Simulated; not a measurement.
# Calculations on AgBr

## 1. A change

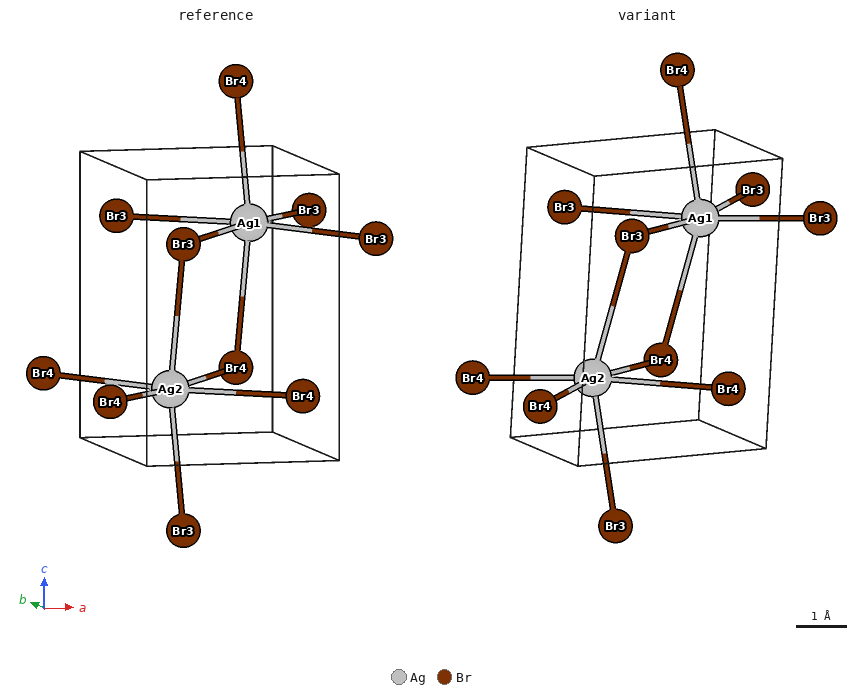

Left: a symmetric starting cell of AgBr. Right: the same structure after one change, at the same scale. A ball-and-stick model of the cell of the calculation, seen slightly off an axis.

These are results of DFT PBEsol, scalar-relativistic, plane waves, PAW, not measurements. Set-up: plane-wave cutoff 420 eV; k-point mesh 10 × 10 × 6; occupations gaussian; smearing width 0.05 eV; no spin polarisation.

What was changed?

The cell is strained by +5.7 % along [1 0 1], +0.9 % along b, −6.9 % along [2 0 −1] (volume −0.7 %) and atoms are displaced by up to 0.30 Å (root mean square over those that move 0.24 Å) relative to the cell: Ag2 0.30 Å along [−2 0 1], Br3 0.15 Å roughly along +a. No relaxation follows. The starting cell wasn't computed here and needn't be at equilibrium, so pressure and forces aren't due to the change alone.

What does the change do?

The pressure is −3.7 GPa (not all of it need come from the change, since the unchanged cell can be under pressure at this level too). The principal stresses (compression positive) are −3.0 GPa along [2 0 −1], −3.7 GPa along b, −4.2 GPa along [1 0 1]. The largest forces, 0.16 eV/Å, act on Br3 and Br4; on Br3 it points along [−2 0 1]. The forces point partly back along the displacements (cosine −0.55). Among the bonded contacts that change: Ag–Br 2.915 → 3.085 Å, Ag–Br 2.884 → 2.798 Å, Ag–Br 2.963 → 2.980 to 3.021 Å. The space group stays P2_1/m (No. 11).

## 2. A change

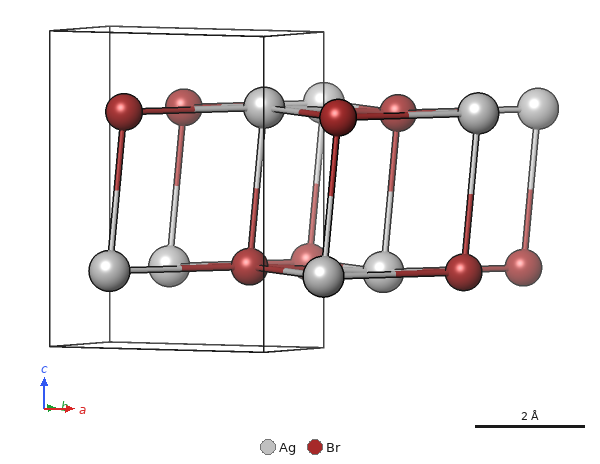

This is a symmetric starting cell of AgBr. A ball-and-stick model of the cell of the calculation, repeated 2 × 2 × 1 with one cell outlined, seen from a free direction.

All numbers below come from DFT PBEsol, scalar-relativistic, plane waves, PAW. (plane-wave cutoff 420 eV; k-point mesh 10 × 10 × 6; occupations gaussian; smearing width 0.05 eV; no spin polarisation)

Change: The cell is strained by +9.0 % along [3 0 −1], −1.4 % along b, −3.8 % along [1 0 2] (volume +3.4 %) and atoms are displaced by up to 0.21 Å (root mean square over those that move 0.16 Å) relative to the cell: Ag2 0.21 Å along +a, Br4 0.09 Å along +c. No relaxation follows. The starting cell wasn't computed here and needn't be at equilibrium, so pressure and forces aren't due to the change alone.

The input:
```yaml
crystal:
  lattice:
    - [4.4106606218, 0.0, -0.179331254]
    - [0.0, 4.0948811904, 0.0]
    - [-0.3805516095, 0.0, 5.7303793993]
  atoms:
    - { symbol: Ag, position: [0.7446966392, 0.75, 0.7572959863] }
    - { symbol: Ag, position: [0.2553033608, 0.25, 0.2427040137] }
    - { symbol: Br, position: [0.2766450882, 0.25, 0.7294337132] }
    - { symbol: Br, position: [0.7233549118, 0.75, 0.2705662868] }
basis:
  ecutwfc: 420
kpoints:
  mp_grid: { grid: [10, 10, 6] }
hamiltonian:
  xc: pbesol
scf:
  occupations: { method: gaussian, width: 0.05 }
output:
  forces: true
  stress: true
  eigenvalues: true
```

Run as
```bash
dft run input.yaml --threads 1 --pin off --max-ram 1331MiB --backend cpu --events-out ev --progress --plain --runs-dir out
```

Question: What does the calculation give for the changed structure?

Answer: The pressure is −4.2 GPa (not all of it need come from the change, since the unchanged cell can be under pressure at this level too). The principal stresses (compression positive) are −5.4 GPa along [2 0 −1] and −3.5 GPa across it. The largest forces, 0.32 eV/Å, act on Br3 and Br4; on Br3 it points along [−1 0 3]. The forces point partly back along the displacements (cosine −0.40). Among the bonded contacts that change: Ag–Br 2.884 → 3.132 Å, Ag–Br 2.963 → 2.787 to 2.901 Å, Ag–Br 2.915 → 2.959 Å. The space group stays P2_1/m (No. 11).

The changed structure in the same view:

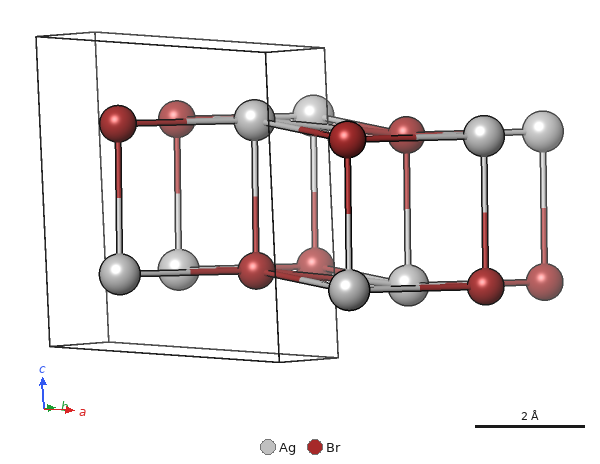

## 3. Distortion

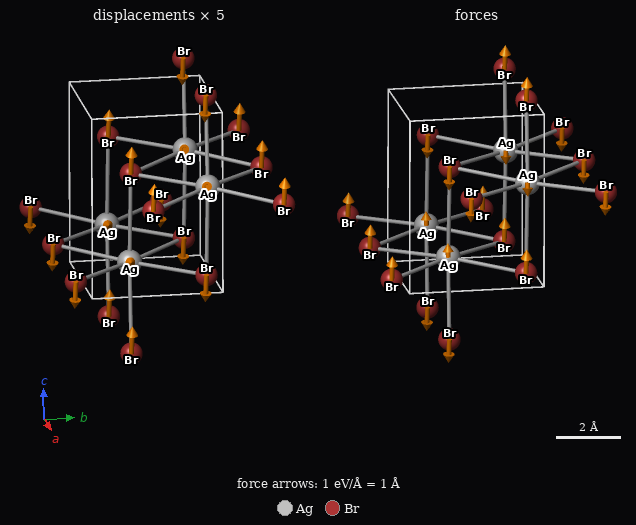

Left: a symmetric starting cell of AgBr, with orange arrows for the displacements applied to it (without the part that the change of the cell carries along). Right: the displaced structure with the computed forces. Besides, the cell is strained by +2.8 % along b, +0.1 % along [3 0 2], −6.4 % along [3 0 −2] (volume −3.7 %). The picture is a ball-and-stick view of the cell of the calculation, repeated 2 × 1 × 1 with one cell outlined, seen from a free direction.

Level of theory: DFT PBEsol, scalar-relativistic, plane waves, PAW. (plane-wave cutoff 420 eV; k-point mesh 10 × 10 × 6; occupations gaussian; smearing width 0.05 eV; no spin polarisation)

Describe the distortion and the response.

Answer. Atoms are displaced by up to 0.19 Å (root mean square over those that move 0.15 Å) relative to the cell. No relaxation follows. The starting cell wasn't computed here and needn't be at equilibrium, so pressure and forces aren't due to the change alone. The pressure is −1.2 GPa (not all of it need come from the change, since the unchanged cell can be under pressure at this level too). The principal stresses (compression positive) are 0.6 GPa along [−1 0 3], −1.7 GPa roughly along a, −2.5 GPa along b. The largest forces, 0.83 eV/Å, act on 2 Br atoms of the calculation's cell. The forces mostly point back along the displacements (cosine −0.81). Some distances before and after: Ag–Br 2.915 → 2.630 Å, Ag–Br 2.963 → 2.882 to 3.055 Å, Ag–Br 2.884 → 2.960 Å. The space group stays P2_1/m (No. 11).

## 4. Distortion

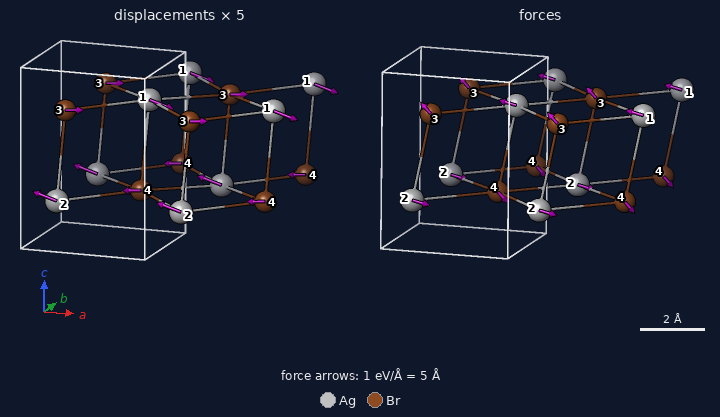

Left: a symmetric starting cell of AgBr, with purple arrows for the displacements applied to it (without the part that the change of the cell carries along). Right: the displaced structure with the computed forces. Besides, the cell is strained by +2.5 % roughly along a, −2.7 % along [−1 0 3], −5.1 % along b (volume −5.4 %). The picture is a ball-and-stick view of the cell of the calculation, repeated 2 × 2 × 1 with one cell outlined, seen slightly off an axis.

Theory: DFT PBE, scalar-relativistic, plane waves, PAW. (plane-wave cutoff 420 eV; k-point mesh 10 × 10 × 6; occupations gaussian; smearing width 0.05 eV; no spin polarisation)

Where do the forces point?

Atoms are displaced by up to 0.17 Å (root mean square over those that move 0.15 Å) relative to the cell: Ag2 0.17 Å roughly along [−3 0 1], Br3 0.13 Å along +a. No relaxation follows. The starting cell wasn't computed here and needn't be at equilibrium, so pressure and forces aren't due to the change alone. The pressure is 2.0 GPa (not all of it need come from the change, since the unchanged cell can be under pressure at this level too). The principal stresses (compression positive) are 2.7 GPa along b, 1.9 GPa roughly along c, 1.3 GPa roughly along a. The largest forces, 0.13 eV/Å, act on Ag1 and Ag2; on Ag1 it points roughly along −a. The forces mostly point back along the displacements (cosine −0.86). Near-neighbour distances before and after: Ag–Br 2.884 → 2.810 Å, Ag–Br 2.963 → 2.895 to 2.956 Å, Ag–Br 2.915 → 2.921 Å. The space group stays P2_1/m (No. 11).

Wall times with 4 atoms in the input: PBE single point, 13 s; PBEsol single point (3 runs), 13 to 14 s each. They ran on one thread (processor not recorded). Each time covers all that its run computed. The program was a development build.
